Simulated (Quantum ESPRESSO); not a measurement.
# Te (C2/m) in Quantum ESPRESSO: a series of runs

Runs on Te. Level: r2SCAN. Tasks: single point, equation of state.

Everything below comes from runs of Quantum ESPRESSO 7.5. Logs are shortened: lines on timing, memory, paths and dates and some standing lists are left out, and cuts for length are marked.

## 1. Starting point

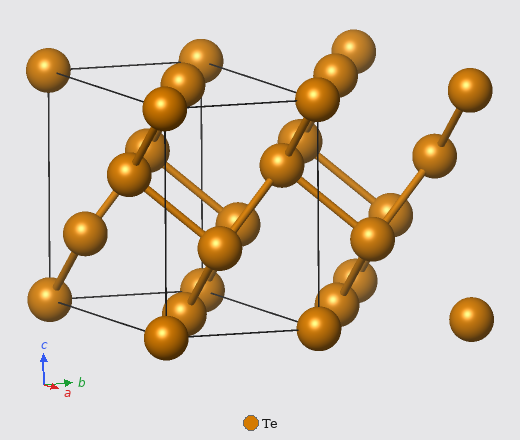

The structure, seen slightly off an axis (tellurium orange).

This isn't the form of Te at room conditions, which is trigonal, of chains.

## 2. Single point, r2SCAN, 30.73 Å³/atom

Input file pw.in:

```
&CONTROL
  calculation = 'scf'
  prefix = 'pwscf'
  outdir = './tmp'
  pseudo_dir = './pseudo'
  tprnfor = .true.
  tstress = .true.
  disk_io = 'nowf'
/
&SYSTEM
  ibrav = 0
  nat = 3
  ntyp = 1
  ecutwfc = 70
  nbnd = 33
  input_dft = 'r2scan'
  occupations = 'smearing'
  smearing = 'fd'
  degauss = 0.00367493
  nosym = .true.
  nr1 = 48
  nr2 = 48
  nr3 = 64
/
&ELECTRONS
  conv_thr = 1d-08
  electron_maxstep = 120
  mixing_beta = 0.5
/
ATOMIC_SPECIES
Te   127.6000 Te_ONCV_PBE-1.2.upf
CELL_PARAMETERS angstrom
   3.7423024554   -2.1043494257    0.0000000000
   3.7423024554    2.1043494257    0.0000000000
  -0.0923660238    0.0000000000    5.8540953882
ATOMIC_POSITIONS crystal
Te     0.0000000000    0.0000000000    0.0000000000
Te     0.3094466100    0.3094466100    0.3388094900
Te     0.6905533900    0.6905533900    0.6611905100
K_POINTS automatic
3 3 2 0 0 0
```

Potentials or basis: SG15 PBE 1.2.

Started as:

```console
$ OMP_NUM_THREADS=1 mpirun -n 2 pw.x -in pw.in > pw.out
```

pw.out:

```text
This program is part of the open-source Quantum ESPRESSO suite
     for quantum simulation of materials; please cite
         "P. Giannozzi et al., J. Phys.:Condens. Matter 21 395502 (2009);
         "P. Giannozzi et al., J. Phys.:Condens. Matter 29 465901 (2017);
         "P. Giannozzi et al., J. Chem. Phys. 152 154105 (2020);
     in publications or presentations arising from this work. More details at

     IMPORTANT: XC functional enforced from input :
     Exchange-correlation= R2SCAN
                           (   0   0   0   0   0 497 498)
     Any further DFT definition will be discarded
     Please, verify this is what you really want

     Subspace diagonalization in iterative solution of the eigenvalue problem:
     a serial algorithm will be used

     --------------------
     sticks:   dense  smooth     PW     G-vecs:    dense   smooth      PW
     Min         626     626    179                24632    24632    3800
     Max         627     627    180                24635    24635    3803
     Sum        1253    1253    359                49267    49267    7603

     Using Slab Decomposition

     bravais-lattice index     =            0
     lattice parameter (alat)  =       8.1133  a.u.
     unit-cell volume          =     622.2188 (a.u.)^3
     number of atoms/cell      =            3
     number of atomic types    =            1
     number of electrons       =        48.00
     number of Kohn-Sham states=           33
     kinetic-energy cutoff     =      70.0000  Ry
     charge density cutoff     =     280.0000  Ry
     scf convergence threshold =      1.0E-08
     mixing beta               =       0.5000
     number of iterations used =            8  plain     mixing
     Exchange-correlation= R2SCAN
                           (   0   0   0   0   0 497 498)

     celldm(1)=   8.113313  celldm(2)=   0.000000  celldm(3)=   0.000000
     celldm(4)=   0.000000  celldm(5)=   0.000000  celldm(6)=   0.000000

     crystal axes: (cart. coord. in units of alat)
               a(1) = (   0.871645  -0.490138   0.000000 )
               a(2) = (   0.871645   0.490138   0.000000 )
               a(3) = (  -0.021514   0.000000   1.363517 )

     reciprocal axes: (cart. coord. in units 2 pi/alat)
               b(1) = (  0.573628 -1.020121  0.009051 )
               b(2) = (  0.573628  1.020121  0.009051 )
               b(3) = ( -0.000000  0.000000  0.733398 )

     PseudoPot. # 1 for Te read from file:
     Te_ONCV_PBE-1.2.upf
     Pseudo is Norm-conserving, Zval = 16.0
     Generated using ONCVPSP code by D. R. Hamann
     Using radial grid of  602 points,  6 beta functions with:
                l(1) =   0
                l(2) =   0
                l(3) =   1
                l(4) =   1
                l(5) =   2
                l(6) =   2

     atomic species   valence    mass     pseudopotential
     Te               16.00   127.60000     Te( 1.00)

     No symmetry found

   Cartesian axes

     site n.     atom                  positions (alat units)
         1        Te     tau(   1) = (   0.0000000   0.0000000   0.0000000  )
         2        Te     tau(   2) = (   0.5321660   0.0000000   0.4619724  )
         3        Te     tau(   3) = (   1.1896099   0.0000000   0.9015443  )

     number of k points=    10  Fermi-Dirac smearing, width (Ry)=  0.0037
                       cart. coord. in units 2pi/alat
        k(    1) = (   0.0000000   0.0000000   0.0000000), wk =   0.1111111
        k(    2) = (   0.0000000   0.0000000  -0.3666989), wk =   0.1111111
        k(    3) = (   0.1912094   0.3400402   0.0030169), wk =   0.2222222
        k(    4) = (   0.1912094   0.3400402  -0.3636820), wk =   0.2222222
        k(    5) = (   0.1912094  -0.3400402   0.0030169), wk =   0.2222222
        k(    6) = (   0.1912094  -0.3400402  -0.3636820), wk =   0.2222222
        k(    7) = (   0.3824188   0.0000000   0.0060338), wk =   0.2222222
        k(    8) = (   0.3824188   0.0000000  -0.3606651), wk =   0.2222222
        k(    9) = (  -0.0000000  -0.6800804  -0.0000000), wk =   0.2222222
        k(   10) = (  -0.0000000  -0.6800804  -0.3666989), wk =   0.2222222

     Dense  grid:    49267 G-vectors     FFT dimensions: (  48,  48,  64)

     WARNING: libxc functional with ID  497 depends
      on external parameters: check the user_guide of
      QE if you need to modify them or to check their
      default values.

     WARNING: libxc functional with ID  498 depends
      on external parameters: check the user_guide of
      QE if you need to modify them or to check their
      default values.

     Initial potential from superposition of free atoms

     starting charge      47.8835, renormalised to      48.0000
     Starting wfcs are random

     Self-consistent Calculation

     iteration #  1     ecut=    70.00 Ry     beta= 0.50
     Davidson diagonalization with overlap
     ethr =  1.00E-02,  avg # of iterations =  8.8

     total energy              =    -521.43540716 Ry
     estimated scf accuracy    <     134.73509977 Ry

     iteration #  2     ecut=    70.00 Ry     beta= 0.50
     Davidson diagonalization with overlap
     ethr =  1.00E-02,  avg # of iterations =  1.0

     total energy              =    -521.74455525 Ry
     estimated scf accuracy    <      38.63719922 Ry

     iteration #  3     ecut=    70.00 Ry     beta= 0.50
     Davidson diagonalization with overlap
     ethr =  1.00E-02,  avg # of iterations =  1.0

     total energy              =    -521.73844634 Ry
     estimated scf accuracy    <       0.23441302 Ry

     iteration #  4     ecut=    70.00 Ry     beta= 0.50
     Davidson diagonalization with overlap
     ethr =  4.88E-04,  avg # of iterations =  2.7

     total energy              =    -521.75906351 Ry
     estimated scf accuracy    <       0.02758971 Ry

     iteration #  5     ecut=    70.00 Ry     beta= 0.50
     Davidson diagonalization with overlap
     ethr =  5.75E-05,  avg # of iterations =  5.9

     total energy              =    -521.76253444 Ry
     estimated scf accuracy    <       0.00186703 Ry

     iteration #  6     ecut=    70.00 Ry     beta= 0.50
     Davidson diagonalization with overlap
     ethr =  3.89E-06,  avg # of iterations =  4.5

     total energy              =    -521.76257322 Ry
     estimated scf accuracy    <       0.00007473 Ry

     iteration #  7     ecut=    70.00 Ry     beta= 0.50
     Davidson diagonalization with overlap
     ethr =  1.56E-07,  avg # of iterations =  1.9

     total energy              =    -521.76257902 Ry
     estimated scf accuracy    <       0.00000542 Ry

     iteration #  8     ecut=    70.00 Ry     beta= 0.50
     Davidson diagonalization with overlap
     ethr =  1.13E-08,  avg # of iterations =  2.0

     total energy              =    -521.76257925 Ry
     estimated scf accuracy    <       0.00000174 Ry

     iteration #  9     ecut=    70.00 Ry     beta= 0.50
     Davidson diagonalization with overlap
     ethr =  3.62E-09,  avg # of iterations =  1.9

     total energy              =    -521.76257954 Ry
     estimated scf accuracy    <       0.00000012 Ry

     iteration # 10     ecut=    70.00 Ry     beta= 0.50
     Davidson diagonalization with overlap
     ethr =  2.60E-10,  avg # of iterations =  1.9

     total energy              =    -521.76257956 Ry
     estimated scf accuracy    <       0.00000001 Ry

     iteration # 11     ecut=    70.00 Ry     beta= 0.50
     Davidson diagonalization with overlap
     ethr =  2.56E-11,  avg # of iterations =  2.0

     End of self-consistent calculation

          k = 0.0000 0.0000 0.0000 (  6177 PWs)   bands (ev):

   -26.1381 -26.0972 -26.0555 -26.0350 -26.0298 -26.0140 -26.0085 -26.0013
   -25.9902 -25.9576 -25.8354 -25.8011 -25.7776 -25.6026 -25.6017  -3.7559
    -0.1423   0.0081   8.0227   8.0681   8.7390   8.9731   9.2290   9.4329
    12.1599  12.1851  12.8537  16.4389  16.8923  18.0015  18.0341  18.4030
    18.4557

          k = 0.0000 0.0000-0.3667 (  6180 PWs)   bands (ev):

   -26.1358 -26.0978 -26.0522 -26.0314 -26.0207 -26.0192 -26.0114 -25.9996
   -25.9874 -25.9791 -25.8282 -25.8013 -25.7777 -25.6026 -25.6009  -2.9741
    -2.5587   2.4072   6.8602   8.0510   8.1026   9.6982  10.1420  10.7510
    10.9506  11.1018  11.4143  15.4280  16.6841  16.8075  18.9354  20.1242
    20.3392

          k = 0.1912 0.3400 0.0030 (  6151 PWs)   bands (ev):

   -26.1130 -26.0842 -26.0660 -26.0577 -26.0250 -26.0177 -26.0077 -25.9965
   -25.9852 -25.9695 -25.8352 -25.8013 -25.7780 -25.6027 -25.6014  -2.7572
    -0.5919   0.2089   5.5903   6.2367   6.8539   8.3171  10.2377  10.4792
    11.5146  11.8317  14.0218  14.3296  17.9301  19.0683  20.3099  20.9062
    21.6257

          k = 0.1912 0.3400-0.3637 (  6144 PWs)   bands (ev):

   -26.1148 -26.0843 -26.0667 -26.0584 -26.0242 -26.0183 -26.0033 -25.9963
   -25.9840 -25.9702 -25.8372 -25.8012 -25.7780 -25.6028 -25.6013  -2.1340
    -1.7817   0.6598   5.3663   7.0381   7.5452   8.2792   8.4557   9.5685
    12.9714  12.9881  13.7188  15.5848  17.3436  18.5549  19.4230  20.1263
    20.3955

          k = 0.1912-0.3400 0.0030 (  6151 PWs)   bands (ev):

   -26.1130 -26.0842 -26.0660 -26.0577 -26.0250 -26.0177 -26.0077 -25.9965
   -25.9852 -25.9695 -25.8352 -25.8013 -25.7780 -25.6027 -25.6014  -2.7572
    -0.5919   0.2089   5.5903   6.2367   6.8539   8.3171  10.2377  10.4792
    11.5146  11.8317  14.0218  14.3296  17.9301  19.0683  20.3099  20.9062
    21.6256

          k = 0.1912-0.3400-0.3637 (  6144 PWs)   bands (ev):

   -26.1148 -26.0843 -26.0667 -26.0584 -26.0242 -26.0183 -26.0033 -25.9963
   -25.9840 -25.9702 -25.8372 -25.8012 -25.7780 -25.6028 -25.6013  -2.1340
    -1.7817   0.6598   5.3664   7.0381   7.5452   8.2792   8.4557   9.5685
    12.9714  12.9881  13.7188  15.5848  17.3436  18.5549  19.4230  20.1263
    20.3955

          k = 0.3824 0.0000 0.0060 (  6157 PWs)   bands (ev):

   -26.1363 -26.0981 -26.0517 -26.0269 -26.0149 -26.0118 -26.0092 -26.0021
   -25.9907 -25.9748 -25.8423 -25.8015 -25.7777 -25.6028 -25.6008  -2.8611
    -0.5272   0.1921   5.5210   6.3472   6.8768   8.2605  10.4750  10.9245
    11.4113  11.6985  14.0517  14.3717  17.9661  19.1911  20.7360  20.9582
    20.9658

          k = 0.3824 0.0000-0.3607 (  6168 PWs)   bands (ev):

   -26.1370 -26.0977 -26.0526 -26.0270 -26.0203 -26.0089 -26.0084 -26.0019
   -25.9907 -25.9707 -25.8436 -25.8015 -25.7777 -25.6028 -25.6011  -2.3410
    -1.6704   0.6997   5.3186   7.3331   7.5609   8.2106   8.4567   9.6579
    13.0304  13.2456  13.5535  15.6130  17.2359  18.7271  19.4894  20.2515
    20.2579

          k =-0.0000-0.6801-0.0000 (  6168 PWs)   bands (ev):

   -26.1135 -26.0848 -26.0633 -26.0572 -26.0213 -26.0202 -26.0030 -25.9927
   -25.9820 -25.9762 -25.8412 -25.8014 -25.7780 -25.6026 -25.6015  -1.5578
    -1.1100  -0.4477   6.3108   6.5417   7.0269   7.0938   7.5585   7.7193
    14.3261  14.3335  14.5711  16.9335  17.1512  17.2849  21.0500  21.2675
    21.3311

          k =-0.0000-0.6801-0.3667 (  6152 PWs)   bands (ev):

   -26.1132 -26.0843 -26.0665 -26.0581 -26.0195 -26.0185 -25.9991 -25.9972
   -25.9797 -25.9764 -25.8431 -25.8014 -25.7780 -25.6026 -25.6014  -1.5119
    -0.7567  -0.7023   5.0330   5.2202   5.3550  10.5895  10.8952  11.3442
    11.4069  11.5567  12.0345  17.8803  18.0905  18.1526  19.3059  19.3816
    19.5637

     the Fermi energy is    11.1924 ev

!    total energy              =    -521.76257956 Ry
     estimated scf accuracy    <          7.7E-10 Ry
     smearing contrib. (-TS)   =      -0.00053970 Ry
     internal energy E=F+TS    =    -521.76203986 Ry

     The total energy is F=E-TS. E is the sum of the following terms:
     one-electron contribution =    -224.66643898 Ry
     hartree contribution      =     123.69521977 Ry
     xc contribution           =     -53.11637862 Ry
     ewald contribution        =    -367.67444204 Ry

     convergence has been achieved in  11 iterations

     Forces acting on atoms (cartesian axes, Ry/au):

     atom    1 type  1   force =    -0.00000138    0.00000051    0.00000330
     atom    2 type  1   force =    -0.01368350   -0.00000094    0.00604946
     atom    3 type  1   force =     0.01368488    0.00000042   -0.00605275

     Total force =     0.021160     Total SCF correction =     0.000080

     Computing stress (Cartesian axis) and pressure

          total   stress  (Ry/bohr**3)                   (kbar)     P=       39.25
   0.00029656   0.00000000  -0.00006562           43.63        0.00       -9.65
   0.00000000   0.00045939   0.00000000            0.00       67.58        0.00
  -0.00006562   0.00000000   0.00004440           -9.65        0.00        6.53

=------------------------------------------------------------------------------=
   JOB DONE.
=------------------------------------------------------------------------------=
```

Run time: 68 s. Hardware: 2 MPI ranks of Arm Neoverse V1, shared host; peak memory 0.2 GiB.

Results:

* Free energy: -7098.9415 eV
* Pressure: 3.9 GPa
* Largest force: 0.385 eV/Å
* Band gap on the k mesh: none (metal or under the smearing width)

Caveat: the k mesh is coarse (spacing up to 0.57 Å⁻¹), so the values aren't converged; the potentials were made for another functional, which shifts forces and pressure.

## 3. Single point, r2SCAN, 31.39 Å³/atom

Changes to pw.in since step 2:

```diff
@@ -32,5 +32,5 @@
 CELL_PARAMETERS angstrom
-   3.7423024554   -2.1043494257    0.0000000000
-   3.7423024554    2.1043494257    0.0000000000
-  -0.0923660238    0.0000000000    5.8540953882
+   3.7686575664   -2.1191692761    0.0000000000
+   3.7686575664    2.1191692761    0.0000000000
+  -0.0930165102    0.0000000000    5.8953227704
 ATOMIC_POSITIONS crystal
```

Potentials or basis: SG15 PBE 1.2.

Started as:

```console
$ OMP_NUM_THREADS=1 mpirun -n 2 pw.x -in pw.in > pw.out
```

Run time: 67 s. Hardware: 2 MPI ranks of Arm Neoverse V1, shared host; peak memory 0.2 GiB.

The run converged. Its results:

```yaml
Free_energy: -7098.9814 eV
Pressure: 2.6 GPa
Largest_force: 0.388 eV/Å
Band_gap_on_the_k_mesh: none (metal or under the smearing width)
```

Caveat: the k mesh is coarse (spacing up to 0.57 Å⁻¹), so the values aren't converged; the potentials were made for another functional, which shifts forces and pressure.

(Part 1 of 2 ends here.)
